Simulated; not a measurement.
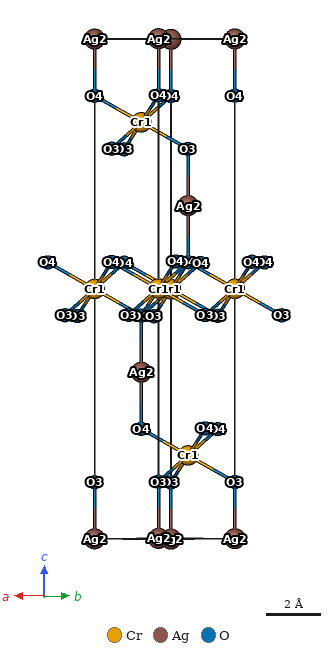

The starting point is crystalline CrAgO2 (built on the CrAgO2-type type). The picture is a ball-and-stick view of the conventional cell (3 times the calculation's cell), seen from a free direction. Lengths and directions refer to the drawn axes.

Method: DFT PBE+U, scalar-relativistic, plane waves, PAW. Settings: plane-wave cutoff 420 eV; k-point mesh 10 × 10 × 10; occupations gaussian; smearing width 0.05 eV; U Cr 3.7 eV; collinear spin.

Change: The cell is strained by +3.6 % in a general direction near [3 −2 −1], +1.0 % in a general direction near [1 3 0], −0.6 % roughly along [3 2 1] (volume +3.9 %) and atoms are displaced by up to 0.17 Å (root mean square over those that move 0.12 Å) relative to the cell: Ag2 0.08 Å in a general direction near [−3 0 −1], Cr1 0.03 Å roughly along [1 −3 0], O4 0.17 Å roughly along [3 −3 1]. No relaxation follows.

> What does the calculation give for the changed structure?

The energy rises by 111 meV per atom. Pressure: 0.0 GPa before, −3.3 GPa after. The principal stresses (compression positive) are 7.9 GPa roughly along [1 3 1], −7.1 GPa in a general direction near [3 2 0], −10.7 GPa in a general direction near [1 −1 0]. The largest force is 2.7 eV/Å, on O4, along [0 2 −1]. The forces mostly point back along the displacements (cosine −0.78). The absolute magnetisation per cell goes from 3.25 to 3.34 μB (net moment 3.00 and 3.00 μB). The gap on the k-mesh goes from 1.66 to 1.34 eV. Near-neighbour distances before and after: Cr–O 2.022 → 1.902 to 2.192 Å, Ag–O 2.108 → 1.975 to 2.152 Å. The space group (tolerance 0.01 Å) goes from R-3m (No. 166) to P1 (No. 1).

Drawn alike, the variant:

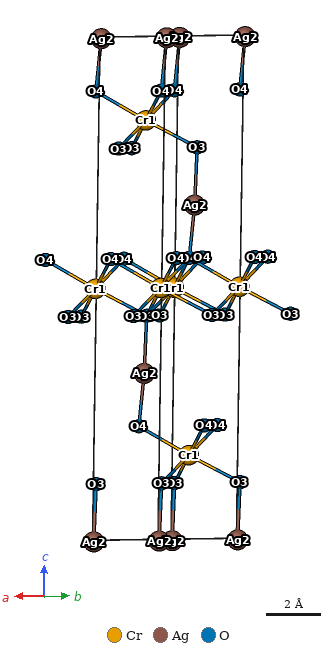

Wall time of the runs with 4 atoms in the input: PBE+U fixed-volume relaxation, 20 s; PBE+U single point, 89 s. They ran on 4 threads of Arm Neoverse V1. Launch command: `dft run input.yaml --threads 4 --pin off --max-ram 7168MiB --backend cpu --events-out ev --progress --plain --runs-dir out`. This isn't a like-for-like benchmark. The hosts were shared, so the times are rough. The program was a development build.
